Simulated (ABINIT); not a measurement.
**Run report: EuF₂, geometry relaxation (part 1 of 4)**

EuF₂ (Fm-3m, 3 atoms in the cell), computed with Kohn-Sham DFT of a periodic cell, LDA, JTH PAW LDA v2.0, spin-polarised (ABINIT 10.8.3).

The structure derives from an entry of the Crystallography Open Database.

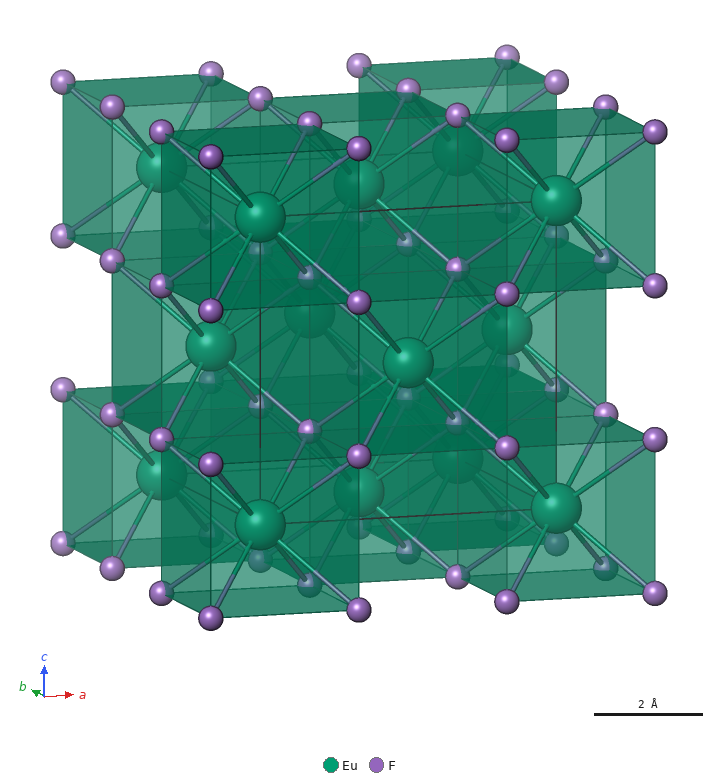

**Figure 1.** The structure as given in the input (polyhedral view of the cell 4 times as large as that of the calculation, set on its symmetry axes, seen slightly off an axis; polyhedra are completed across the faces of the cell). An atom can appear more than once, as a periodic image.

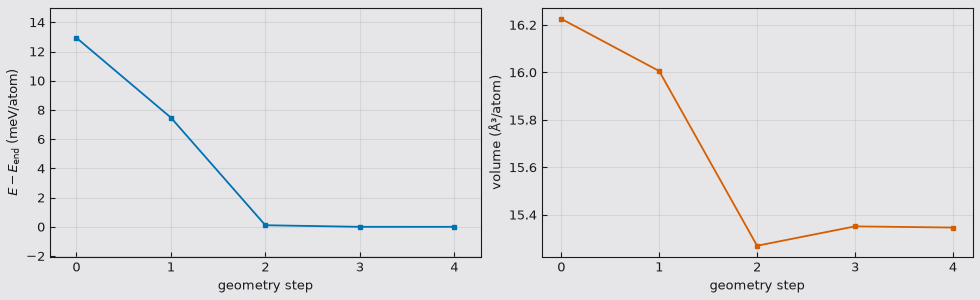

**Figure 2.** Progress of the relaxation, step by step (steps are counted from 0).

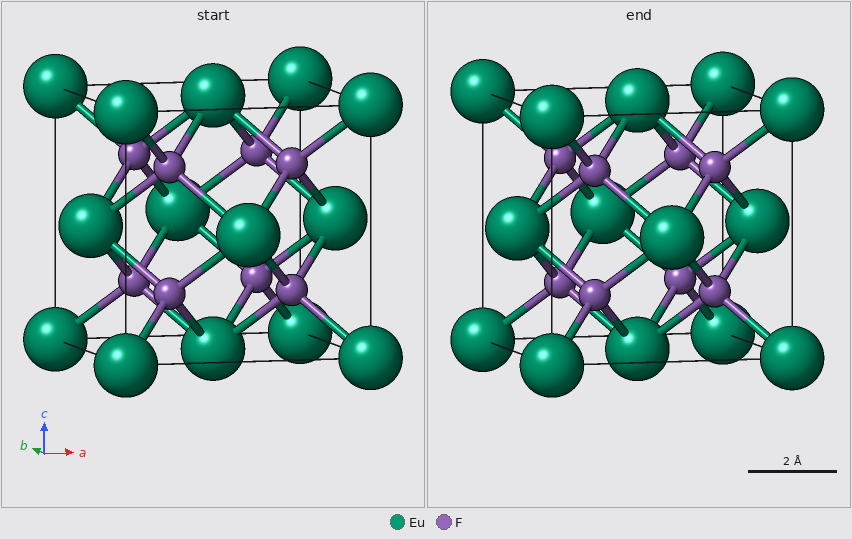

**Figure 3.** Before (left) and after (right) the relaxation, at one scale (ball-and-stick view of the cell 4 times as large as that of the calculation, set on its symmetry axes, seen slightly off an axis). No atom moves by more than 0.005 Å relative to the cell. Cell: a = b = c 5.796 → 5.689 Å (−1.8 %). Volume −5.4 %. Among the contacts that change: Eu1–F2 2.510 → 2.464 Å. The space group stays Fm-3m (No. 225). After 4 geometry steps the energy has fallen by 12.9 meV per atom. All forces vanish by symmetry, so only the cell relaxes. (Atoms are counted from 1 in the order of the input.)

These pictures come from the run below.

**The input**
```
# Pseudopotentials
pp_dirpath "./"
pseudos "Eu.LDA_PW-JTH.xml, F.LDA_PW-JTH.xml"

# Structure
acell 3*1.0
rprim
     0.0000000000     5.4764263092     5.4764263092
     5.4764263092     0.0000000000     5.4764263092
     5.4764263092     5.4764263092     0.0000000000
ntypat 2
znucl 63 9
natom 3
typat 1 2 2
chkprim 0
chksymtnons 0
tolsym 1.0e-6
xred
            0.0            0.0            0.0
            3/4            3/4            3/4
            1/4            1/4            1/4

# Plane-wave basis
ecut 23.0
pawecutdg 45.0
ecutsm 0.5

# k points
kptopt 1
ngkpt 6 6 6
nshiftk 1
shiftk 0.0 0.0 0.0

# Exchange and correlation
ixc 7

# Bands and occupations
nband 25
occopt 3
tsmear 0.05 eV

# Spin
nsppol 2
spinat
     0.0000000000     0.0000000000     7.0000000000
     0.0000000000     0.0000000000     0.0000000000
     0.0000000000     0.0000000000     0.0000000000

# SCF cycle
nstep 80
tolvrs 1.0e-10

# Output
iomode 3
prteig 0
prtebands 0
prtwf 0
prtden 0

# Relaxation
ionmov 2
optcell 2
ntime 50
tolmxf 2.0e-5
dilatmx 1.08
```

Launched with:
```bash
mpirun --bind-to none -np 4 abinit run.abi > log 2>&1
```

**The program's output**
```
.Version 10.8.3 of ABINIT
 Symmetries : space group Fm -3 m (#225); Bravais cF (face-center cubic)
================================================================================
 Values of the parameters that define the memory need of the present run
     intxc =       0    ionmov =       2      iscf =      17    lmnmax =      32
     lnmax =       8     mgfft =      40  mpssoang =       4    mqgrid =    3001
     natom =       3  nloc_mem =       2    nspden =       2   nspinor =       1
    nsppol =       2      nsym =      48    n1xccc =       1    ntypat =       2
    occopt =       3   xclevel =       1
       mpw =        2202          nfft =       64000          nkpt =          16
Pmy_natom=         1
 PAW method is used; the additional fine FFT grid is defined by:
   mgfftf=        54    nfftf =    157464
================================================================================
================================================================================

--------------------------------------------------------------------------------
------------- Echo of variables that govern the present computation ------------
--------------------------------------------------------------------------------
 -outvars: echo values of preprocessed input variables --------
            acell      1.0000000000E+00  1.0000000000E+00  1.0000000000E+00 Bohr
              amu      1.51965000E+02  1.89984032E+01
          chkprim           0
      chksymtnons           0
          dilatmx      1.08000000E+00
             ecut      2.30000000E+01 Hartree
           ecutsm      5.00000000E-01 Hartree
           ionmov           2
              ixc           7
         kptrlatt        6    0    0      0    6    0      0    0    6
          kptrlen      4.64690182E+01
            natom           3
            nband          25
            ngfft          40      40      40
          ngfftdg          54      54      54
             nkpt          16
           nspden           2
           nsppol           2
            nstep          80
             nsym          48
            ntime          50
           ntypat           2
           occopt           3
          optcell           2
        pawecutdg      4.50000000E+01 Hartree
           prtden           0
        prtebands           0
           prteig           0
            prtwf           0
            rprim      0.0000000000E+00  5.4764263092E+00  5.4764263092E+00
                       5.4764263092E+00  0.0000000000E+00  5.4764263092E+00
                       5.4764263092E+00  5.4764263092E+00  0.0000000000E+00
          spgroup         225
           spinat      0.0000000000E+00  0.0000000000E+00  7.0000000000E+00
                       0.0000000000E+00  0.0000000000E+00  0.0000000000E+00
                       0.0000000000E+00  0.0000000000E+00  0.0000000000E+00
           tolmxf      2.00000000E-05
           tolsym      1.00000000E-06
           tolvrs      1.00000000E-10
           tsmear      1.83746611E-03 Hartree
            typat      1  2  2
           useylm           1
           xangst      0.0000000000E+00  0.0000000000E+00  0.0000000000E+00
                       4.3469999971E+00  4.3469999971E+00  4.3469999971E+00
                       1.4489999990E+00  1.4489999990E+00  1.4489999990E+00
            xcart      0.0000000000E+00  0.0000000000E+00  0.0000000000E+00
                       8.2146394638E+00  8.2146394638E+00  8.2146394638E+00
                       2.7382131546E+00  2.7382131546E+00  2.7382131546E+00
             xred      0.0000000000E+00  0.0000000000E+00  0.0000000000E+00
                       7.5000000000E-01  7.5000000000E-01  7.5000000000E-01
                       2.5000000000E-01  2.5000000000E-01  2.5000000000E-01
            znucl       63.00000    9.00000

================================================================================

 chkinp: Checking input parameters for consistency.

================================================================================
== DATASET  1 ==================================================================

--- !DatasetInfo
iteration_state: {dtset: 1, }
dimensions: {natom: 3, nkpt: 16, mband: 25, nsppol: 2, nspinor: 1, nspden: 2, mpw: 2202, }
cutoff_energies: {ecut:  23.0, pawecutdg:  45.0, }
electrons: {nelect:   3.10000000E+01, charge:   0.00000000E+00, occopt:   3.00000000E+00, tsmear:   1.83746611E-03, }
meta: {optdriver: 0, ionmov: 2, optcell: 2, iscf: 17, paral_kgb: 0, }
...

 Exchange-correlation functional for the present dataset will be:
  LDA: Perdew-Wang 92 LSD fit to Ceperley-Alder data - ixc=7
  J.P.Perdew and Y.Wang, PRB 45, 13244 (1992)

 Real(R)+Recip(G) space primitive vectors, cartesian coordinates (Bohr,Bohr^-1):
 R(1)=  0.0000000  5.4764263  5.4764263  G(1)= -0.0913004  0.0913004  0.0913004
 R(2)=  5.4764263  0.0000000  5.4764263  G(2)=  0.0913004 -0.0913004  0.0913004
 R(3)=  5.4764263  5.4764263  0.0000000  G(3)=  0.0913004  0.0913004 -0.0913004
 Unit cell volume ucvol=  3.2848969E+02 bohr^3
 Angles (23,13,12)=  6.00000000E+01  6.00000000E+01  6.00000000E+01 degrees

 Coarse grid specifications (used for wave-functions):

 getcut: wavevector=  0.0000  0.0000  0.0000  ngfft=  40  40  40
         ecut(hartree)=     26.827   => boxcut(ratio)=   2.21511

 getcut : COMMENT -
  Note that boxcut > 2.2 ; recall that boxcut=Gcut(box)/Gcut(sphere) = 2
  is sufficient for exact treatment of convolution.
  Such a large boxcut is a waste : you could raise ecut
  e.g. ecut=   32.908285 Hartrees makes boxcut=2

 Fine grid specifications (used for densities):

 getcut: wavevector=  0.0000  0.0000  0.0000  ngfft=  54  54  54
         ecut(hartree)=     52.488   => boxcut(ratio)=   2.13863

--- Pseudopotential description ------------------------------------------------
- pspini: atom type   1  psp file is ./Eu.LDA_PW-JTH.xml
 Pseudopotential format is: paw10
 basis_size (lnmax)=  8 (lmn_size= 32), orbitals=   0   0   1   1   2   2   3   3
 Spheres core radius: rc_sph= 2.52170005
 Shapefunction is SIN type: shapef(r)=[sin(pi*r/rshp)/(pi*r/rshp)]**2
 Radius for shape functions =  2.30830346
 Compensation charge density is not taken into account in XC energy/potential

- pspini: atom type   2  psp file is ./F.LDA_PW-JTH.xml
 Pseudopotential format is: paw10
 basis_size (lnmax)=  4 (lmn_size=  8), orbitals=   0   0   1   1
 Spheres core radius: rc_sph= 1.40288605
 Shapefunction is SIN type: shapef(r)=[sin(pi*r/rshp)/(pi*r/rshp)]**2
 Radius for shape functions =  1.20455331
 Compensation charge density is not taken into account in XC energy/potential

   2.82649039E+03                                ecore*ucvol(ha*bohr**3)
--------------------------------------------------------------------------------

================================================================================

=== [ionmov= 2] Broyden-Fletcher-Goldfarb-Shanno method (forces)
================================================================================

--- Iteration: ( 1/50) Internal Cycle: (1/1)
--------------------------------------------------------------------------------

---SELF-CONSISTENT-FIELD CONVERGENCE--------------------------------------------

--- !BeginCycle
iteration_state: {dtset: 1, itime: 1, icycle: 1, }
solver: {iscf: 17, nstep: 80, nline: 4, wfoptalg: 10, }
tolerances: {tolvrs: 1.00E-10, }
...

     iter   Etot(hartree)      deltaE(h)  residm     nres2   difmagsph maxmagsph
 ETOT  1  -149.18755335738    -1.492E+02 2.315E+00 1.141E+03 9.219E-01 9.219E-01
 ETOT  2  -164.10682699132    -1.492E+01 4.692E-01 8.644E+03 1.369E+00 2.291E+00
 ETOT  3  -147.83785761125     1.627E+01 3.055E-01 3.192E+03 2.292E+00 5.425E-01
 ETOT  4  -145.85488521878     1.983E+00 1.460E-01 6.341E+02 6.910E+00 6.908E+00
 ETOT  5  -146.95059662512    -1.096E+00 9.214E-02 2.906E+03 6.831E+00 7.776E-02
 ETOT  6  -145.94469586305     1.006E+00 6.786E-02 2.568E+02 6.774E+00 6.851E+00
 ETOT  7  -146.05559019003    -1.109E-01 7.837E-02 3.411E+02 1.137E+00 5.714E+00
 ETOT  8  -145.87565940277     1.799E-01 1.444E-01 2.524E+02 1.205E+00 6.919E+00
 ETOT  9  -146.94930678567    -1.074E+00 8.130E-01 2.905E+03 6.751E+00 5.021E-01
 ETOT 10  -145.74356728360     1.206E+00 3.314E-01 8.887E+01 6.637E+00 6.805E+00
 ETOT 11  -146.63322400862    -8.897E-01 9.357E-01 3.004E+03 6.368E+00 6.879E-01
 ETOT 12  -146.60496495248     2.826E-02 4.751E-03 2.974E+03 1.133E-01 6.579E-01
 ETOT 13  -145.86183194767     7.431E-01 4.376E-01 5.145E+01 6.347E+00 6.896E+00
 ETOT 14  -145.84443498030     1.740E-02 1.315E-02 4.058E+01 9.899E-02 6.927E+00
 ETOT 15  -145.94067829047    -9.624E-02 9.684E-02 9.009E+01 2.188E-01 6.708E+00
 ETOT 16  -145.75644710289     1.842E-01 4.169E-01 4.666E+01 2.090E-01 6.917E+00
 ETOT 17  -145.80928753595    -5.284E-02 3.365E-01 2.403E+02 2.115E+00 4.802E+00
 ETOT 18  -146.92769693823    -1.118E+00 4.710E+00 2.952E+03 4.601E+00 2.616E-01
 ETOT 19  -145.91258752807     1.015E+00 2.412E-01 7.259E+01 6.752E+00 6.953E+00
 ETOT 20  -145.79074579025     1.218E-01 1.207E-01 1.939E+01 7.635E-03 6.949E+00
 ETOT 21  -145.74464122475     4.610E-02 3.247E-02 8.206E+00 2.439E-02 6.928E+00
 ETOT 22  -145.74641576701    -1.775E-03 2.711E-04 7.259E+00 6.218E-03 6.922E+00
 ETOT 23  -145.72156118867     2.485E-02 4.327E-02 2.933E+00 5.442E-02 6.868E+00
 ETOT 24  -145.72388978728    -2.329E-03 7.377E-04 2.934E+00 8.467E-03 6.876E+00
 ETOT 25  -145.71878817283     5.102E-03 5.476E-03 1.429E+00 6.944E-02 6.807E+00
 ETOT 26  -145.72246363008    -3.675E-03 5.480E-03 1.926E+00 6.207E-02 6.869E+00
 ETOT 27  -145.72506637063    -2.603E-03 2.652E-02 9.800E+00 4.051E-01 6.464E+00
 ETOT 28  -145.71868513606     6.381E-03 1.391E-02 3.168E-01 3.452E-01 6.809E+00
 ETOT 29  -145.71863977205     4.536E-05 4.416E-04 2.064E-02 4.643E-02 6.762E+00
 ETOT 30  -145.71866821359    -2.844E-05 1.591E-04 3.189E-02 1.886E-02 6.781E+00
 ETOT 31  -145.71876022112    -9.201E-05 1.403E-04 9.699E-02 1.190E-02 6.793E+00
 ETOT 32  -145.71870875782     5.146E-05 1.633E-04 4.284E-02 7.825E-03 6.785E+00
 ETOT 33  -145.71867503165     3.373E-05 1.001E-04 1.570E-02 6.494E-03 6.779E+00
 ETOT 34  -145.71865738850     1.764E-05 3.047E-04 1.829E-04 8.753E-03 6.770E+00
 ETOT 35  -145.71865763982    -2.513E-07 1.037E-04 3.703E-05 1.590E-03 6.769E+00
 ETOT 36  -145.71865762032     1.949E-08 1.685E-04 1.358E-06 5.206E-04 6.769E+00
 ETOT 37  -145.71865762458    -4.254E-09 2.019E-04 2.609E-06 1.899E-04 6.769E+00
 ETOT 38  -145.71865762322     1.354E-09 1.487E-04 9.172E-08 9.590E-05 6.769E+00
 ETOT 39  -145.71865762357    -3.450E-10 1.626E-04 2.572E-08 1.876E-05 6.769E+00
 ETOT 40  -145.71865762356     1.819E-12 1.175E-04 1.149E-08 1.512E-05 6.769E+00
 ETOT 41  -145.71865762357    -6.480E-12 1.240E-04 1.088E-09 5.059E-06 6.769E+00
 ETOT 42  -145.71865762357    -1.620E-12 8.606E-05 2.183E-10 3.783E-07 6.769E+00
 ETOT 43  -145.71865762357    -1.052E-12 8.966E-05 8.052E-11 2.886E-07 6.769E+00

 At SCF step   43       nres2   =  8.05E-11 < tolvrs=  1.00E-10 =>converged.

 Cartesian components of stress tensor (hartree/bohr^3)
  sigma(1 1)=  1.51283907E-04  sigma(3 2)=  0.00000000E+00
  sigma(2 2)=  1.51283907E-04  sigma(3 1)=  0.00000000E+00
  sigma(3 3)=  1.51283907E-04  sigma(2 1)=  0.00000000E+00

--- !ResultsGS
iteration_state: {dtset: 1, itime: 1, icycle: 1, }
comment   : Summary of ground state results
lattice_vectors:
- [  0.0000000,   5.4764263,   5.4764263, ]
- [  5.4764263,   0.0000000,   5.4764263, ]
- [  5.4764263,   5.4764263,   0.0000000, ]
lattice_lengths: [   7.74484,    7.74484,    7.74484, ]
lattice_angles: [ 60.000,  60.000,  60.000, ] # degrees, (23, 13, 12)
lattice_volume:   3.2848969E+02
convergence: {deltae: -1.052E-12, res2:  8.052E-11, residm:  8.966E-05, diffor: null, }
etotal    :  -1.45718658E+02
entropy   :   0.00000000E+00
fermie    :   1.63964338E-01
cartesian_stress_tensor: # hartree/bohr^3
- [  1.51283907E-04,   0.00000000E+00,   0.00000000E+00, ]
- [  0.00000000E+00,   1.51283907E-04,   0.00000000E+00, ]
- [  0.00000000E+00,   0.00000000E+00,   1.51283907E-04, ]
pressure_GPa:  -4.4509E+00
xred      :
- [  0.0000E+00,   0.0000E+00,   0.0000E+00, Eu]
- [  7.5000E-01,   7.5000E-01,   7.5000E-01,  F]
- [  2.5000E-01,   2.5000E-01,   2.5000E-01,  F]
cartesian_forces: # hartree/bohr
- [  7.60246248E-32,   4.00129604E-33,  -7.60246248E-32, ]
- [ -1.52049250E-31,  -8.00259209E-33,   1.52049250E-31, ]
- [  7.60246248E-32,   4.00129604E-33,  -7.60246248E-32, ]
force_length_stats: {min:   1.07589486E-31, max:   2.15178972E-31, mean:   1.43452648E-31, }
...

 Integrated electronic and magnetization densities in atomic spheres:
```

Run time: the LDA cell relaxation behind this (3 atoms in its input) took 1.8 min of wall time on 4 MPI ranks of Intel Xeon 6975P-C (Granite Rapids). The host was shared with other jobs.
